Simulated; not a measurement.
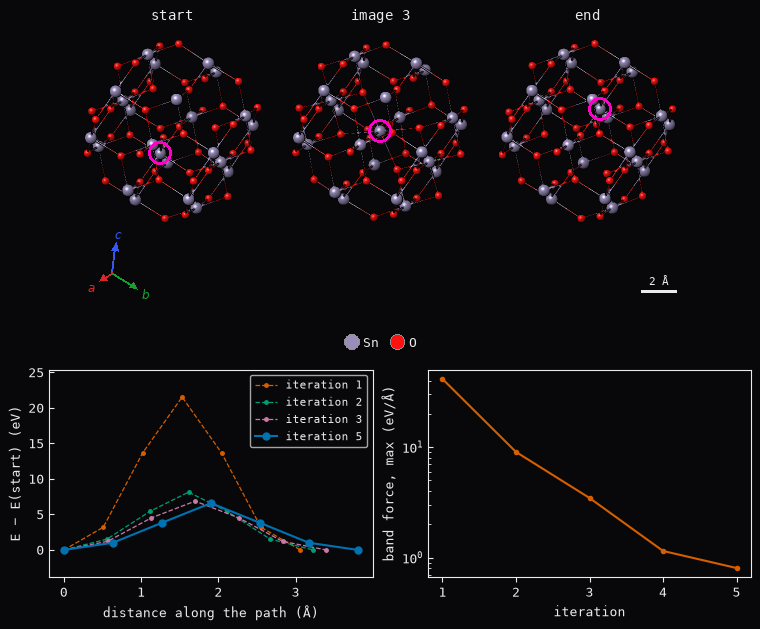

NEB run on a defect cell of composition Sn$_{7}$O$_{16}$ with a Sn vacancy (23 atoms in the cell). Images are numbered from 0 (start) to 6 (end). The plot follows the band through its iterations. A ball-and-stick model of the atoms within 5.8 Å of the middle of the path, seen slightly off an axis. The moving atom is ringed, with any periodic copies. Bonds to atoms that aren't drawn are left out.

These are results of DFT PBEsol, scalar-relativistic, plane waves, PAW, not measurements. Settings: plane-wave cutoff 420 eV; k-point mesh 4 × 4 × 4; Gaussian smearing 0.05 eV; 5 movable images; climbing image from the first iteration; force threshold 0.05 eV/Å; iteration limit 60.

Q: Judge this run.

A: The result isn't final. The run hit its time limit after 5 iterations, unconverged. The largest component of the band force went from 41 to 0.81 eV/Å. The barrier read from it is provisional: over the last two iterations the highest image moved from 6.87 eV to 6.59 eV. The first iteration put the highest image at 21.54 eV. The two ends have the same energy, and the highest point, image 3, lies 6.59 eV above the start.

Limits of the set-up: the periodic images lie only 6.7 Å apart, so the values are limited by the cell's size.

The run took 39 min on 4 threads of Arm Neoverse V1, on a shared host, peak memory 4.7 GiB.
